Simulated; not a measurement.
Cell and atoms:

```cif
data_structure
_symmetry_space_group_name_H-M 'P 1'
_symmetry_Int_Tables_number 1
_cell_length_a 11.3512
_cell_length_b 14.0021
_cell_length_c 3.3183
_cell_angle_alpha 90.000
_cell_angle_beta 90.000
_cell_angle_gamma 90.000
_cell_volume 527.41
loop_
_atom_site_label
_atom_site_type_symbol
_atom_site_fract_x
_atom_site_fract_y
_atom_site_fract_z
_atom_site_occupancy
Ti1 Ti 0.41065 0.75689 0.50000 1
Ti2 Ti 0.38173 0.07760 0.50000 1
Ti3 Ti 0.81124 0.20831 0.00000 1
Ti4 Ti 0.47043 0.38969 0.00000 1
Ti5 Ti 0.08935 0.25689 0.00000 1
Ti6 Ti 0.61827 0.92240 0.50000 1
Ti7 Ti 0.58970 0.07905 0.00000 1
Ti8 Ti 0.91065 0.74311 0.00000 1
Ti9 Ti 0.91030 0.57905 0.50000 1
Ti10 Ti 0.84713 0.97983 0.00000 1
Ti11 Ti 0.31124 0.29169 0.50000 1
Ti12 Ti 0.08970 0.42095 0.50000 1
Ti13 Ti 0.02957 0.88969 0.50000 1
Ti14 Ti 0.97043 0.11031 0.50000 1
Ti15 Ti 0.18876 0.79169 0.00000 1
Ti16 Ti 0.65287 0.47983 0.50000 1
Ti17 Ti 0.68876 0.70831 0.50000 1
Ti18 Ti 0.34713 0.52017 0.50000 1
Ti19 Ti 0.41030 0.92095 0.00000 1
Ti20 Ti 0.52957 0.61031 0.00000 1
Ti21 Ti 0.58935 0.24311 0.50000 1
Ti22 Ti 0.88173 0.42240 0.00000 1
Ti23 Ti 0.15287 0.02017 0.00000 1
Ti24 Ti 0.11827 0.57760 0.00000 1
S1 S 0.56567 0.79394 0.00000 1
S2 S 0.06567 0.70606 0.50000 1
S3 S 0.43433 0.20606 0.00000 1
S4 S 0.75375 0.58882 0.00000 1
S5 S 0.81371 0.85053 0.50000 1
S6 S 0.93433 0.29394 0.50000 1
S7 S 0.18629 0.14947 0.50000 1
S8 S 0.74625 0.08882 0.50000 1
S9 S 0.31371 0.64947 0.00000 1
S10 S 0.25375 0.91118 0.50000 1
S11 S 0.68629 0.35053 0.00000 1
S12 S 0.24625 0.41118 0.00000 1
```

Q: Characterise the structure given above.

A: This is Ti₂S. Space group Pnnm (No. 58), lattice primitive orthorhombic. One cell contains 24 Ti, 12 S, 36 atoms in all.

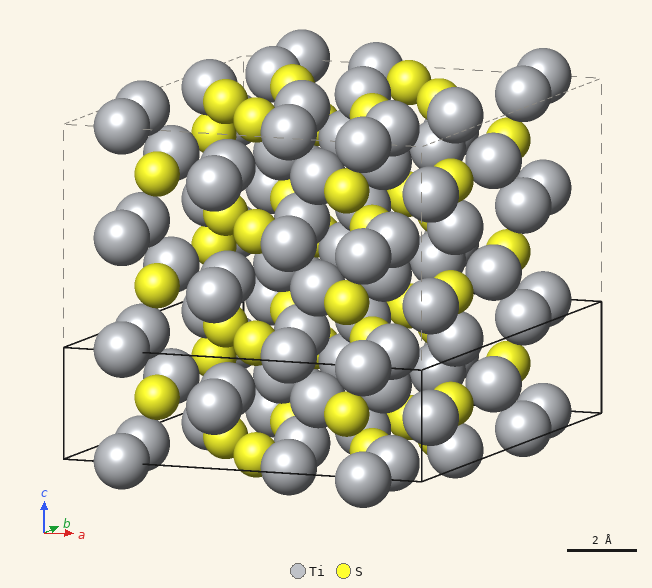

View slightly off an axis, drawn as a spheres-only model. A 1×1×3 array of cells is drawn; the conventional unit cell has the solid edges.

The structure was taken from a structure listed in the Materials Project. Earlier steps of the study may have refined or changed the cell and positions. The program was used for an electronic-structure calculation on it.

Timing: the PBE single point behind this (36 atoms in its input) took 3 min on 8 threads of Arm Neoverse V2, with a peak memory of 7 GiB. Command: `dft run input.yaml --threads 8 --pin off --max-ram 20480MiB --backend cpu --events-out ev --progress --plain --runs-dir out`. The host was shared, so the time is rough. The program was a development build.
